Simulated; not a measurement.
Single-point calculation, with input and output: TiAl2 (part 1 of 2)

The run: single-point calculation of TiAl2 (slab, 24 atoms in the cell). Method and program: DFT PBE, scalar-relativistic, plane waves, PAW, no spin polarisation.

The structure derives from an entry of the Crystallography Open Database. It belongs to a series of runs on one base structure; here: (1 1 1) slab cut from the bulk. Figures and captions count atoms from 1; the log counts them from 0 in places.

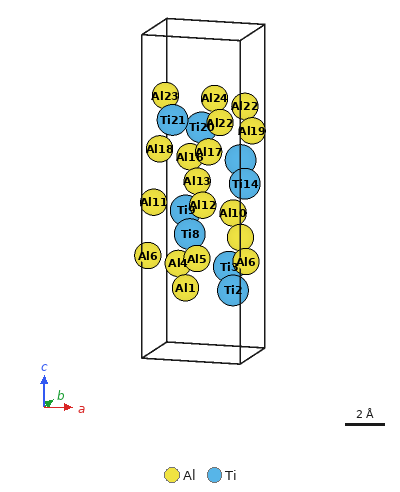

*The structure (spheres-only view of the cell of the calculation, with the vacuum cut short, seen slightly off an axis; atoms are numbered from 1 in the order of the input). An atom can appear more than once, as a periodic image.*

Input file
```yaml
crystal:
  lattice:
    - [5.6153944675, 0.0, 0.0]
    - [-1.3775184141, 6.2347826769, 0.0]
    - [0.0, 0.0, 25.0459269049]
  atoms:
    - { symbol: Al, position: [0.3476546471, 0.3789707326, 0.2994498877] }
    - { symbol: Ti, position: [0.8397886825, 0.3469054666, 0.3012942046] }
    - { symbol: Ti, position: [0.6944543985, 0.7544565193, 0.3353704402] }
    - { symbol: Al, position: [0.1865884339, 0.7223912533, 0.337214757] }
    - { symbol: Al, position: [0.534243081, 0.1013619859, 0.3729348638] }
    - { symbol: Al, position: [0.034243081, 0.1013619859, 0.3729348638] }
    - { symbol: Al, position: [0.8818977281, 0.4803327184, 0.4086549706] }
    - { symbol: Ti, position: [0.3740317635, 0.4482674524, 0.4104992874] }
    - { symbol: Ti, position: [0.2286974795, 0.8558185052, 0.444575523] }
    - { symbol: Al, position: [0.7208315149, 0.8237532392, 0.4464198398] }
    - { symbol: Al, position: [0.068486162, 0.2027239717, 0.4821399466] }
    - { symbol: Al, position: [0.568486162, 0.2027239717, 0.4821399466] }
    - { symbol: Al, position: [0.4161408092, 0.5816947043, 0.5178600534] }
    - { symbol: Ti, position: [0.9082748445, 0.5496294383, 0.5197043702] }
    - { symbol: Ti, position: [0.7629405605, 0.957180491, 0.5537806058] }
    - { symbol: Al, position: [0.2550745959, 0.925115225, 0.5556249227] }
    - { symbol: Al, position: [0.602729243, 0.3040859576, 0.5913450294] }
    - { symbol: Al, position: [0.102729243, 0.3040859576, 0.5913450294] }
    - { symbol: Al, position: [0.9503838902, 0.6830566902, 0.6270651362] }
    - { symbol: Ti, position: [0.4425179255, 0.6509914242, 0.628909453] }
    - { symbol: Ti, position: [0.2971836415, 0.0585424769, 0.6629856887] }
    - { symbol: Al, position: [0.7893176769, 0.0264772109, 0.6648300055] }
    - { symbol: Al, position: [0.136972324, 0.4054479435, 0.7005501123] }
    - { symbol: Al, position: [0.636972324, 0.4054479435, 0.7005501123] }
basis:
  ecutwfc: 420
kpoints:
  mp_grid: { grid: [7, 6, 1] }
hamiltonian:
  xc: pbe
scf:
  occupations: { method: gaussian, width: 0.1 }
output:
  forces: true
  stress: true
  eigenvalues: true
  write_density: true
  write_potential: true
  elf: true
  volumetric_format: npy
efield:
  axis: 3
  dipole_correction: true
  ramp_width: 0.04
```

Run as:
```bash
dft run input.yaml --threads 2 --pin off --max-ram 5120MiB --backend cpu --events-out ev --progress --plain --runs-dir out
```

The program's output
```
Engine: dft, x86_64-unknown-linux-gnu
Pseudopotentials: kind: paw
Pseudopotential: Al, paw, valence charge 3, recommended cutoff 420 eV (normal), Al.paw
Pseudopotential: Ti, paw, valence charge 12, recommended cutoff 420 eV (normal), Ti.paw
Functional definition: PBE
  parameter kappa = 0.804
  parameter beta = 0.06672455060314922
  exchange = pbe_x(kappa = kappa, mu = beta*pi^2/3)
  correlation = pbe_c(beta = beta)
Crystal: 24 atoms, lattice volume = 876.877 Å³
Basis set: ecut = 420 eV, 17189 PW (Γ), exchange–correlation on 80×90×360 points (8 copies of the dense FFT grid, shifted against one another)
Bands: 96, of which v1, the nominal top of the filled ones, is band 72 counted from 1 (71 counted from 0)
Symmetry: 1 space group operations
Space group: P1 (ITA 1), of the structure as read, at distance tolerance 9.6e-5 Å
k-points: 22 of 42 (time reversal used)
Non-local potential: Al, projectors of the file, l = 0: 2, l = 1: 2, l = 2: 1
Non-local potential: Ti, projectors of the file, l = 0: 3, l = 1: 2, l = 2: 3, l = 3: 1
PAW form: soft (Blöchl's): semilocal exchange-correlation on the pseudo side does not see the compensation charge
PAW one-centre angular grid: Al, 110 points (default); XC on 64 Gauss nodes
PAW one-centre angular grid: Ti, 590 points (default); XC on 64 Gauss nodes
Initial density: superposition of atomic densities (neutral atoms: chi_scale 0, normalization atom), corrected by the library's trained network
Initial wavefunctions: pseudopotential atomic-orbital guess
Functional: x = pbe(κ = 0.804, μ = 0.2195149727645171), c = pbe(β = 0.06672455060314922)
SCF iter   1: F=—  HF=-28599.344895 eV  |F-HF|=—  |Δ(HF+E_count)|=         —  Δρ=3.63e-3  dr2=8.29e-1  ethr=1.77e-3  p=-0.069 e·Å  D=-1.43e-2 V/Å  ΔV_dip=0.36 eV  dr2_dipole=4.73e-1  V_vac-E_F(+/−)=4.32/3.96 eV  ⟨swp⟩=8.3  Hψ=10418  notcnv=0
efield: sawtooth ramp at fractional position 0.9800 (placed from the atoms, in the widest stretch of the axis that holds none; the zero of the levels goes with the place), width 0.0400; the density the first Hamiltonian is built on has a dipole p = -0.069 e·Å; the dipole correction subtracts the counter field D = -1.43e-2 V/Å, which shifts the + side's vacuum level by +0.36 eV against the − side's; the planar-averaged density in the ramp window peaks in size at 4.7e-6 e/Å³
preconditioner: auto → LDOS  [metal: Δε(μ)=0.016 eV  Ē_g=4.234 eV  σ=0.100 eV  W_gap=0.09  n_scr=110 (ndim 8)  ℏωp=11.2 eV  f_vac=0.465  D(μ)=19.85/eV (n_scr^D=114)  β→1.0]
SCF iter   2: F=—  HF=-28599.336239 eV  |F-HF|=—  |Δ(HF+E_count)|=   8.66e-3  Δρ=1.30e-3  dr2=1.43e-2  ethr=5.76e-4  p=-0.047 e·Å  D=-9.60e-3 V/Å  ΔV_dip=0.24 eV  dr2_dipole=2.52e-4  V_vac-E_F(+/−)=4.21/3.97 eV  ⟨swp⟩=1.8  Hψ=2480  notcnv=0  defer=23
SCF iter   3: F=—  HF=-28599.336263 eV  |F-HF|=—  |Δ(HF+E_count)|=   2.36e-5  Δρ=4.89e-4  dr2=2.29e-3  ethr=9.91e-6  p=-0.045 e·Å  D=-9.30e-3 V/Å  ΔV_dip=0.23 eV  dr2_dipole=1.59e-5  V_vac-E_F(+/−)=4.19/3.96 eV  ⟨swp⟩=3.0  Hψ=3546  notcnv=0  defer=23
SCF iter   4: F=—  HF=-28599.335917 eV  |F-HF|=—  |Δ(HF+E_count)|=   3.46e-4  Δρ=1.33e-4  dr2=2.84e-4  ethr=1.59e-6  p=-0.044 e·Å  D=-9.08e-3 V/Å  ΔV_dip=0.23 eV  dr2_dipole=1.61e-5  V_vac-E_F(+/−)=4.19/3.96 eV  ⟨swp⟩=2.4  Hψ=3448  notcnv=0  defer=23
SCF iter   5: F=—  HF=-28599.335927 eV  |F-HF|=—  |Δ(HF+E_count)|=   9.88e-6  Δρ=4.54e-5  dr2=3.06e-5  ethr=1.98e-7  p=-0.043 e·Å  D=-8.81e-3 V/Å  ΔV_dip=0.22 eV  dr2_dipole=1.56e-6  V_vac-E_F(+/−)=4.18/3.96 eV  ⟨swp⟩=3.5  Hψ=4353  notcnv=0  defer=23
SCF iter   6: F=—  HF=-28599.335771 eV  |F-HF|=—  |Δ(HF+E_count)|=   1.57e-4  Δρ=1.48e-5  dr2=3.35e-6  ethr=2.13e-8  p=-0.042 e·Å  D=-8.70e-3 V/Å  ΔV_dip=0.22 eV  dr2_dipole=1.55e-7  V_vac-E_F(+/−)=4.18/3.96 eV  ⟨swp⟩=2.5  Hψ=3449  notcnv=0  defer=7
SCF iter   7: F=—  HF=-28599.335772 eV  |F-HF|=—  |Δ(HF+E_count)|=   1.22e-6  Δρ=4.59e-6  dr2=4.12e-7  ethr=2.32e-9  p=-0.042 e·Å  D=-8.64e-3 V/Å  ΔV_dip=0.22 eV  dr2_dipole=1.64e-9  V_vac-E_F(+/−)=4.17/3.96 eV  ⟨swp⟩=2.1  Hψ=2815  notcnv=0  defer=6
SCF iter   8: F=-28599.335772 eV  HF=-28599.335772 eV  |F-HF|=9.03e-9  |Δ(HF+E_count)|=   1.88e-7  Δρ=1.85e-6  dr2=6.94e-8  ethr=6.94e-11  p=-0.042 e·Å  D=-8.61e-3 V/Å  ΔV_dip=0.22 eV  dr2_dipole=2.29e-9  V_vac-E_F(+/−)=4.17/3.96 eV  ⟨swp⟩=24.9  Hψ=19487  notcnv=0
SCF 1 converged in 8 iterations: F = -28599.335772 eV  dr2 = 6.94e-8
  greatest PAW one-centre occupation: 0.999 electrons in one spin orbital (limit 2), on the Ti atom at site 19 (counted from 0), in its partial waves of l = 0
```

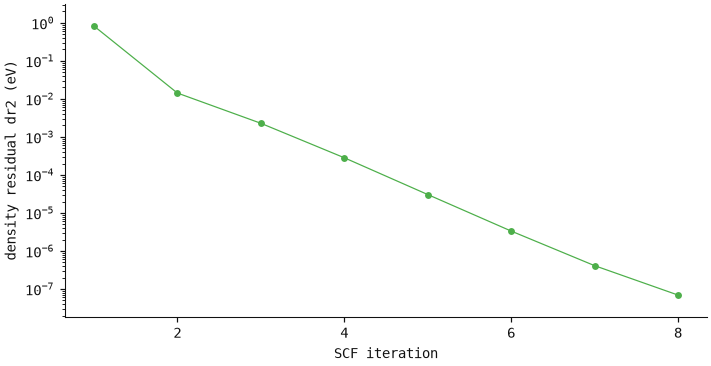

*Convergence of the self-consistent field: density residual dr2 against the SCF iteration.*

The residual falls at every step.

```
WARN: The output density's exchange-correlation potential varies sharply where the density is thin. Do not read a vacuum level from v_tot or v_xc, or from such a field of the output density. On a cell that repeats whose density bears no net charge and no dipole along the vacuum's axis use v_es (v_loc + v_h of the components); under efield.dipole_correction with no amplitude use v_es + v_field, which holds any external_charges[].barrier, or the levels of the report's work_function block, which leave it out; under a non-zero efield.amplitude the vacuum is tilted and has no level; on a cell that repeats and bears such a dipole with no correction it is tilted too, and efield.dipole_correction with no amplitude gives each side of its ramp a level where efield: is served; in a cell that repeats whose density bears a net charge (total_charge, or a fill off its count) it is curved and has none; of a slab under crystal.periodic whose density bears no net charge use v_es, which has a level on each side, short of where the two are joined; of another it falls or rises all the way out and has none; of a slab beside external_charges read slab_vacuum_level instead, which it has where they leave it neutral. The grid or the basis barely resolves most such structure, and the values can differ between equally converged runs; as a rule a tighter scf.convergence.dr2_threshold does not remove it. Where the density itself ripples (under the LDA too) a higher basis.ecutwfc lessens it. The files hold the spikes' plane waves up to the density's cutoff. Files: v_tot_of_output_density and the like, and their columns of v_z.tsv (output.write_potential); v_xc_of_output_density and the like, and their columns of v_comp_z.tsv (output.write_potential_components). Measured: with its Gaussian average of σ = 0.25 Å subtracted twice, the exchange-correlation potential is over 0.1 eV at 64 of the grid points where the equally averaged density (valence and model cores) is under 1e-3 e/Å³, and 0.261 eV at the most among them, at an averaged density of 4.7e-8 e/Å³. The input density's (outcome.potential() and, of a run that writes arrays, v_tot and v_xc) is over 0.1 eV, so measured, at 25 points of its own thin density, 0.116 eV at the most. See output.write_potential in the manual, Limitations
SCF converged after 8 iterations
Free energy (F): -28599.335772 eV
Harris-Foulkes:  -28599.335772 eV  (|F-HF|=9.03e-9)
Internal energy: -28599.232785 eV  (E = F + TS)
E sigma→0 (E₀):  -28599.284278 eV
Entropy (-TS):   -0.102987 eV (-4.291 meV/atom)
Fermi energy:    2.239864 eV
Dipole field:    D = -0.008645 V/Å  (p = -0.041894 e·Å, saw-weighted, corrected)
Work function:   Φ+ = 4.1736 eV   Φ− = 3.9570 eV
Levels:          The Fermi level and band energies are counted from a zero that moves with the ramp; work functions are not
--- Per-component energies (eV) ---
  E_band       = -2423.680242
  E_kinetic    = 2536.382497
  E_local      = -80583.365082  (includes V_loc(G=0)·N_el)
  E_nonlocal   = 240.726933
  E_hartree    = 39122.568900
  E_xc         = -1408.995688
  E_vxc        = -1429.858174  (∫ρ·V_xc dr)
  E_paw        = -15864.015661  (= ΣΔE_a)
  E_vpaw       = -1432.407656  (= ΣTr[D̂ρ^β])
  E_aug_tail   = 0.000944  (compensation charges beyond the density's cutoff)
  E_efield     = 0.000181  (sawtooth field / dipole correction)
  E_vefield    = -0.272762  (∫n·V_field dr)
  E_ewald      = 27357.464190
  E_smearing   = -0.102987  (= −TS)
  E_closure    = 0.000000  (closes the sum)
  Σ components = -28599.335772   (vs F -28599.335772, Δ=0.00e0)
--- Forces (eV/Å), atoms counted from 1 ---
  atom   1  Al     0.32351429     0.01865126    -0.08272167
  atom   2  Ti    -0.11523467     0.42708008     0.88375531
  atom   3  Ti    -0.02570355    -0.59592502     0.44067567
  atom   4  Al    -0.12166925    -0.00644434    -0.23608132
  atom   5  Al    -0.09787110    -0.06450070    -0.50617229
  atom   6  Al    -0.01901923    -0.05144345    -0.69166071
  atom   7  Al     0.01446862     0.04854637    -0.13008686
  atom   8  Ti     0.07994161     0.31468776     0.23306946
  atom   9  Ti    -0.06809411    -0.03402466     0.09909156
  atom  10  Al     0.01774050     0.00861016    -0.07567083
  atom  11  Al    -0.04797879     0.00829992    -0.00108747
  atom  12  Al     0.02418565    -0.00547064    -0.04665629
  atom  13  Al    -0.01075761    -0.07084780     0.00578757
  atom  14  Ti     0.02902559     0.06475375    -0.05088338
  atom  15  Ti     0.03130272    -0.22417788    -0.07454144
  atom  16  Al     0.02262436     0.04032823     0.11699041
  atom  17  Al     0.15063418     0.05971994     0.14257174
  atom  18  Al    -0.05973579     0.02115064     0.19783820
  atom  19  Al     0.07923985    -0.15942846     0.64336936
  atom  20  Ti     0.10778449     0.57942165    -0.65491252
  atom  21  Ti     0.23258414    -0.38263056    -0.68815290
  atom  22  Al    -0.37459850     0.23225429     0.60255947
  atom  23  Al    -0.37897522    -0.11839252    -0.04297130
  atom  24  Al     0.20660188    -0.11019970    -0.08405213
  max |Σ_I F_I| component: 5.76e-5 eV/Å
--- Stress (GPa, compression-positive) ---
       -1.287703      -0.106702      -0.142518
       -0.106702      -1.389520      -0.109169
       -0.142518      -0.109169      -0.268840
  P = ⅓ Tr σ = -0.9820 GPa (-9.820 kbar)
--- Band table (eV; the first three rows and the last of 22) ---
```

Time and hardware: the PBE single point behind this (24 atoms in its input) took 76 s of wall time on 2 threads of Intel Xeon 6975P-C (Granite Rapids), with a peak memory of 2.2 GiB. The host was shared, so the time is rough. The program was a development build.
